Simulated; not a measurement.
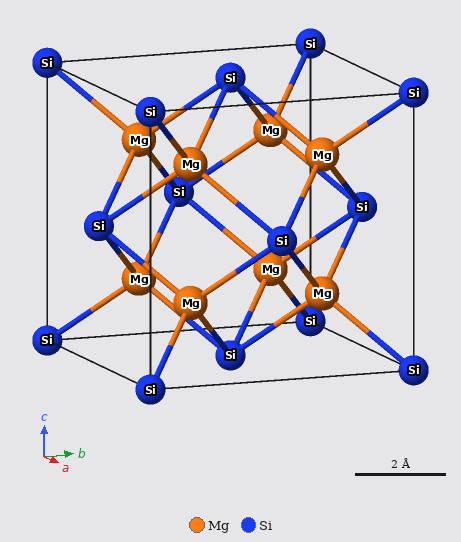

Fig. 1: The input geometry (ball-and-stick view of the cell 4 times as large as that of the calculation, set on its symmetry axes, seen slightly off an axis).

# Mg$_{2}$Si: molecular dynamics (part 1 of 2)

Mg$_{2}$Si (Fm-3m, 3 atoms in the cell), computed with DFT PBE, scalar-relativistic, plane waves, PAW, no spin polarisation.

The structure derives from a Materials Project entry. It belongs to a series of runs on one base structure; here: as before, with the keys of group disp set back to the reference's.

## Log
```
Warning: md: disabling space-group detection — thermal motion breaks the input geometry's symmetry, so the full k-mesh is solved, and no spatial operation symmetrises the density
Warning: output.stress: scf.convergence.dr2_threshold = 1e-7 eV (the SCF's general default) is looser than the 3e-10 eV advised for a printed stress (1e-10 eV for each atom of the cell: 3). What an SCF threshold leaves in a stress goes as its square root, and in the free energy as the threshold itself, and one threshold admits the most on a small cell: of the crystals measured, under no hybrid functional and no lock of the moments, on runs that ended without the residual-converged pass, on stresses that held no estimate of that error, the worst erred by over 100 MPa in a component at 1e-7 eV an atom and by under 5 at 1e-10. Set scf.convergence.dr2_threshold to 3e-10 eV or tighter. The threshold is an SCF's pass mark: one that does not reach it within its budget of iterations ends unconverged, or closes short of it on a stop that the run arms, and scf.convergence.dr2_threshold's page says what that costs each kind of run
Engine: dft, x86_64-unknown-linux-gnu
Pseudopotentials: kind: paw
Pseudopotential: Mg, paw, valence charge 10, recommended cutoff 420 eV (normal), Mg.paw
Pseudopotential: Si, paw, valence charge 4, recommended cutoff 420 eV (normal), Si.paw
Functional definition: PBE
  parameter kappa = 0.804
  parameter beta = 0.06672455060314922
  exchange = pbe_x(kappa = kappa, mu = beta*pi^2/3)
  correlation = pbe_c(beta = beta)
Crystal: 3 atoms, lattice volume = 63.699 Å³
Basis set: ecut = 420 eV, 1243 PW (Γ), exchange–correlation on 60×60×60 points (8 copies of the dense FFT grid, shifted against one another)
Bands: 16, of which v1, the nominal top of the filled ones, is band 12 counted from 1 (11 counted from 0)
Symmetry: 1 space group operations
k-points: 8
Non-local potential: Mg, projectors of the file, l = 0: 3, l = 1: 2, l = 2: 1
Non-local potential: Si, projectors of the file, l = 0: 2, l = 1: 2, l = 2: 2
PAW form: soft (Blöchl's): semilocal exchange-correlation on the pseudo side does not see the compensation charge
PAW one-centre angular grid: Mg, 110 points (default); XC on 64 Gauss nodes
PAW one-centre angular grid: Si, 110 points (default); XC on 64 Gauss nodes
Initial density: superposition of atomic densities (neutral atoms: chi_scale 0, normalization atom), corrected by the library's trained network
Initial wavefunctions: pseudopotential atomic-orbital guess
Functional: x = pbe(κ = 0.804, μ = 0.2195149727645171), c = pbe(β = 0.06672455060314922)
SCF iter   1: F=—  HF=-4483.195962 eV  |F-HF|=—  |Δ(HF+E_count)|=         —  Δρ=6.20e-3  dr2=2.92e-2  ethr=1.77e-3  ⟨swp⟩=5.1  Hψ=616  notcnv=0
preconditioner: auto → none  [insulator: Δε(μ)=0.607 eV  Ē_g=6.910 eV  σ=0.100 eV  W_gap=1.00  n_scr=14 (ndim 8)  ℏωp=13.2 eV  f_vac=0.012  D(μ)=0.00/eV (n_scr^D=0)  ε∞_Penn≈4.6]
SCF iter   2: F=—  HF=-4483.193005 eV  |F-HF|=—  |Δ(HF+E_count)|=   2.96e-3  Δρ=2.99e-3  dr2=6.26e-3  ethr=1.22e-4  ⟨swp⟩=1.0  Hψ=192  notcnv=0
SCF iter   3: F=—  HF=-4483.192894 eV  |F-HF|=—  |Δ(HF+E_count)|=   1.12e-4  Δρ=1.79e-4  dr2=1.52e-5  ethr=2.61e-5  ⟨swp⟩=1.0  Hψ=128  notcnv=0
SCF iter   4: F=—  HF=-4483.192870 eV  |F-HF|=—  |Δ(HF+E_count)|=   2.39e-5  Δρ=5.06e-5  dr2=9.25e-7  ethr=6.32e-8  ⟨swp⟩=2.1  Hψ=224  notcnv=0
SCF iter   5: F=—  HF=-4483.192870 eV  |F-HF|=—  |Δ(HF+E_count)|=   9.93e-8  Δρ=1.23e-5  dr2=1.07e-7  ethr=3.85e-9  ⟨swp⟩=2.8  Hψ=196  notcnv=0
SCF iter   6: F=-4483.192870 eV  HF=-4483.192870 eV  |F-HF|=8.10e-9  |Δ(HF+E_count)|=   1.38e-8  Δρ=3.06e-6  dr2=1.19e-8  ethr=4.17e-10  ⟨swp⟩=5.2  Hψ=514  notcnv=0
SCF 1 converged in 6 iterations: F = -4483.192870 eV  dr2 = 1.19e-8
  greatest PAW one-centre occupation: 1.000 electrons in one spin orbital (limit 2), on the Mg atom at site 0 (counted from 0), in its partial waves of l = 0
md step     0: t =     0.00 fs  T =   400.0 K  F+E_penalty+E_count = -4483.19286971 eV  E_kin = 0.155112 eV  P_inst = 1.7642 GPa  (6 SCF iters)
Initial density: handed on by an earlier stage of this run
Initial wavefunctions: those handed on with the density
iter 1 solved again at ethr=2.16e-6 eV; its pass at ethr=3.10e-3 eV (dr2=5.18e-4 eV) is discarded
SCF iter   1: F=—  HF=-4483.191945 eV  |F-HF|=—  |Δ(HF+E_count)|=         —  Δρ=6.70e-4  dr2=5.15e-4  ethr=2.16e-6  ⟨swp⟩=2.0  Hψ=731  notcnv=0
preconditioner: auto → none  [insulator: Δε(μ)=0.606 eV  Ē_g=6.916 eV  σ=0.100 eV  W_gap=1.00  n_scr=14 (ndim 8)  ℏωp=13.2 eV  f_vac=0.010  D(μ)=0.00/eV (n_scr^D=0)  ε∞_Penn≈4.6]
SCF iter   2: F=—  HF=-4483.191797 eV  |F-HF|=—  |Δ(HF+E_count)|=   1.48e-4  Δρ=2.41e-4  dr2=2.47e-5  ethr=2.15e-6  ⟨swp⟩=2.0  Hψ=158  notcnv=0
SCF iter   3: F=—  HF=-4483.191764 eV  |F-HF|=—  |Δ(HF+E_count)|=   3.27e-5  Δρ=9.94e-5  dr2=4.04e-6  ethr=1.03e-7  ⟨swp⟩=1.0  Hψ=128  notcnv=0
SCF iter   4: F=-4483.191766 eV  HF=-4483.191766 eV  |F-HF|=1.76e-8  |Δ(HF+E_count)|=   1.67e-6  Δρ=7.94e-6  dr2=2.63e-8  ethr=4.17e-10  ⟨swp⟩=4.8  Hψ=647  notcnv=0
SCF 2 converged in 4 iterations: F = -4483.191766 eV  dr2 = 2.63e-8
md step     1: t =     2.00 fs  T =   341.6 K  F+E_penalty+E_count = -4483.19176577 eV  E_kin = 0.132466 eV  P_inst = 1.7397 GPa  (4 SCF iters)
iter 1 solved again at ethr=1.68e-6 eV; its pass at ethr=3.10e-3 eV (dr2=4.03e-4 eV) is discarded
SCF iter   1: F=—  HF=-4483.188241 eV  |F-HF|=—  |Δ(HF+E_count)|=         —  Δρ=6.11e-4  dr2=4.03e-4  ethr=1.68e-6  ⟨swp⟩=2.0  Hψ=731  notcnv=0
preconditioner: auto → none  [insulator: Δε(μ)=0.597 eV  Ē_g=6.915 eV  σ=0.100 eV  W_gap=1.00  n_scr=14 (ndim 8)  ℏωp=13.2 eV  f_vac=0.010  D(μ)=0.00/eV (n_scr^D=0)  ε∞_Penn≈4.6]
SCF iter   2: F=—  HF=-4483.188131 eV  |F-HF|=—  |Δ(HF+E_count)|=   1.10e-4  Δρ=2.24e-4  dr2=2.04e-5  ethr=1.68e-6  ⟨swp⟩=2.0  Hψ=157  notcnv=0
SCF iter   3: F=—  HF=-4483.188102 eV  |F-HF|=—  |Δ(HF+E_count)|=   2.90e-5  Δρ=9.26e-5  dr2=3.37e-6  ethr=8.50e-8  ⟨swp⟩=1.9  Hψ=152  notcnv=0
SCF iter   4: F=-4483.188104 eV  HF=-4483.188104 eV  |F-HF|=1.78e-8  |Δ(HF+E_count)|=   1.83e-6  Δρ=8.01e-6  dr2=2.86e-8  ethr=4.17e-10  ⟨swp⟩=5.0  Hψ=639  notcnv=0
SCF 3 converged in 4 iterations: F = -4483.188104 eV  dr2 = 2.86e-8
md step     2: t =     4.00 fs  T =   340.7 K  F+E_penalty+E_count = -4483.18810433 eV  E_kin = 0.132115 eV  P_inst = 1.7700 GPa  (4 SCF iters)
iter 1 solved again at ethr=1.42e-6 eV; its pass at ethr=3.10e-3 eV (dr2=3.41e-4 eV) is discarded
SCF iter   1: F=—  HF=-4483.182058 eV  |F-HF|=—  |Δ(HF+E_count)|=         —  Δρ=5.79e-4  dr2=3.42e-4  ethr=1.42e-6  ⟨swp⟩=2.1  Hψ=732  notcnv=0
preconditioner: auto → none  [insulator: Δε(μ)=0.584 eV  Ē_g=6.914 eV  σ=0.100 eV  W_gap=1.00  n_scr=14 (ndim 8)  ℏωp=13.2 eV  f_vac=0.010  D(μ)=0.00/eV (n_scr^D=0)  ε∞_Penn≈4.6]
SCF iter   2: F=—  HF=-4483.181972 eV  |F-HF|=—  |Δ(HF+E_count)|=   8.57e-5  Δρ=2.19e-4  dr2=1.90e-5  ethr=1.42e-6  ⟨swp⟩=2.0  Hψ=158  notcnv=0
SCF iter   3: F=—  HF=-4483.181946 eV  |F-HF|=—  |Δ(HF+E_count)|=   2.62e-5  Δρ=8.94e-5  dr2=3.11e-6  ethr=7.90e-8  ⟨swp⟩=2.0  Hψ=150  notcnv=0
SCF iter   4: F=-4483.181948 eV  HF=-4483.181948 eV  |F-HF|=1.73e-8  |Δ(HF+E_count)|=   1.90e-6  Δρ=8.23e-6  dr2=3.26e-8  ethr=4.17e-10  ⟨swp⟩=5.0  Hψ=629  notcnv=0
SCF 4 converged in 4 iterations: F = -4483.181948 eV  dr2 = 3.26e-8
md step     3: t =     6.00 fs  T =   336.4 K  F+E_penalty+E_count = -4483.18194820 eV  E_kin = 0.130444 eV  P_inst = 1.8127 GPa  (4 SCF iters)
iter 1 solved again at ethr=1.89e-6 eV; its pass at ethr=3.10e-3 eV (dr2=4.53e-4 eV) is discarded
SCF iter   1: F=—  HF=-4483.172835 eV  |F-HF|=—  |Δ(HF+E_count)|=         —  Δρ=6.45e-4  dr2=4.51e-4  ethr=1.89e-6  ⟨swp⟩=2.0  Hψ=731  notcnv=0
preconditioner: auto → none  [insulator: Δε(μ)=0.566 eV  Ē_g=6.913 eV  σ=0.100 eV  W_gap=1.00  n_scr=14 (ndim 8)  ℏωp=13.2 eV  f_vac=0.010  D(μ)=0.00/eV (n_scr^D=0)  ε∞_Penn≈4.6]
SCF iter   2: F=—  HF=-4483.172715 eV  |F-HF|=—  |Δ(HF+E_count)|=   1.20e-4  Δρ=2.38e-4  dr2=2.29e-5  ethr=1.88e-6  ⟨swp⟩=2.0  Hψ=158  notcnv=0
SCF iter   3: F=—  HF=-4483.172703 eV  |F-HF|=—  |Δ(HF+E_count)|=   1.21e-5  Δρ=1.01e-4  dr2=4.03e-6  ethr=9.52e-8  ⟨swp⟩=1.4  Hψ=134  notcnv=0
SCF iter   4: F=-4483.172705 eV  HF=-4483.172705 eV  |F-HF|=1.63e-8  |Δ(HF+E_count)|=   2.22e-6  Δρ=8.47e-6  dr2=3.65e-8  ethr=4.17e-10  ⟨swp⟩=5.0  Hψ=641  notcnv=0
SCF 5 converged in 4 iterations: F = -4483.172705 eV  dr2 = 3.65e-8
md step     4: t =     8.00 fs  T =   424.1 K  F+E_penalty+E_count = -4483.17270535 eV  E_kin = 0.164467 eV  P_inst = 1.9338 GPa  (4 SCF iters)
iter 1 solved again at ethr=2.13e-6 eV; its pass at ethr=3.10e-3 eV (dr2=5.11e-4 eV) is discarded
SCF iter   1: F=—  HF=-4483.159636 eV  |F-HF|=—  |Δ(HF+E_count)|=         —  Δρ=6.79e-4  dr2=5.10e-4  ethr=2.13e-6  ⟨swp⟩=2.0  Hψ=737  notcnv=0
preconditioner: auto → none  [insulator: Δε(μ)=0.542 eV  Ē_g=6.912 eV  σ=0.100 eV  W_gap=1.00  n_scr=14 (ndim 8)  ℏωp=13.2 eV  f_vac=0.010  D(μ)=0.00/eV (n_scr^D=0)  ε∞_Penn≈4.6]
SCF iter   2: F=—  HF=-4483.159494 eV  |F-HF|=—  |Δ(HF+E_count)|=   1.42e-4  Δρ=2.43e-4  dr2=2.33e-5  ethr=2.12e-6  ⟨swp⟩=2.0  Hψ=159  notcnv=0
SCF iter   3: F=—  HF=-4483.159488 eV  |F-HF|=—  |Δ(HF+E_count)|=   5.70e-6  Δρ=1.05e-4  dr2=4.28e-6  ethr=9.72e-8  ⟨swp⟩=1.6  Hψ=147  notcnv=0
SCF iter   4: F=-4483.159491 eV  HF=-4483.159491 eV  |F-HF|=1.78e-8  |Δ(HF+E_count)|=   2.44e-6  Δρ=9.18e-6  dr2=4.33e-8  ethr=4.17e-10  ⟨swp⟩=4.8  Hψ=623  notcnv=0
SCF 6 converged in 4 iterations: F = -4483.159491 eV  dr2 = 4.33e-8
md step     5: t =    10.00 fs  T =   409.0 K  F+E_penalty+E_count = -4483.15949087 eV  E_kin = 0.158608 eV  P_inst = 2.0103 GPa  (4 SCF iters)
iter 1 solved again at ethr=1.52e-6 eV; its pass at ethr=3.10e-3 eV (dr2=3.66e-4 eV) is discarded
SCF iter   1: F=—  HF=-4483.144523 eV  |F-HF|=—  |Δ(HF+E_count)|=         —  Δρ=5.92e-4  dr2=3.64e-4  ethr=1.52e-6  ⟨swp⟩=2.1  Hψ=732  notcnv=0
preconditioner: auto → none  [insulator: Δε(μ)=0.519 eV  Ē_g=6.911 eV  σ=0.100 eV  W_gap=1.00  n_scr=14 (ndim 8)  ℏωp=13.2 eV  f_vac=0.010  D(μ)=0.00/eV (n_scr^D=0)  ε∞_Penn≈4.6]
SCF iter   2: F=—  HF=-4483.144422 eV  |F-HF|=—  |Δ(HF+E_count)|=   1.00e-4  Δρ=2.16e-4  dr2=1.79e-5  ethr=1.52e-6  ⟨swp⟩=2.0  Hψ=158  notcnv=0
SCF iter   3: F=—  HF=-4483.144426 eV  |F-HF|=—  |Δ(HF+E_count)|=   3.94e-6  Δρ=9.19e-5  dr2=3.17e-6  ethr=7.47e-8  ⟨swp⟩=2.0  Hψ=149  notcnv=0
SCF iter   4: F=-4483.144428 eV  HF=-4483.144428 eV  |F-HF|=1.70e-8  |Δ(HF+E_count)|=   2.02e-6  Δρ=8.79e-6  dr2=3.99e-8  ethr=4.17e-10  ⟨swp⟩=4.9  Hψ=629  notcnv=0
SCF 7 converged in 4 iterations: F = -4483.144428 eV  dr2 = 3.99e-8
md step     6: t =    12.00 fs  T =   276.3 K  F+E_penalty+E_count = -4483.14442842 eV  E_kin = 0.107148 eV  P_inst = 2.0192 GPa  (4 SCF iters)
```

Time and hardware: the PBE dynamics run behind this (3 atoms in its input) took 12 s on one thread (processor not recorded). The command was `dft run input.yaml --threads 1 --pin off --max-ram 1331MiB --backend cpu --events-out ev --progress --plain --runs-dir out`. The program was a development build.
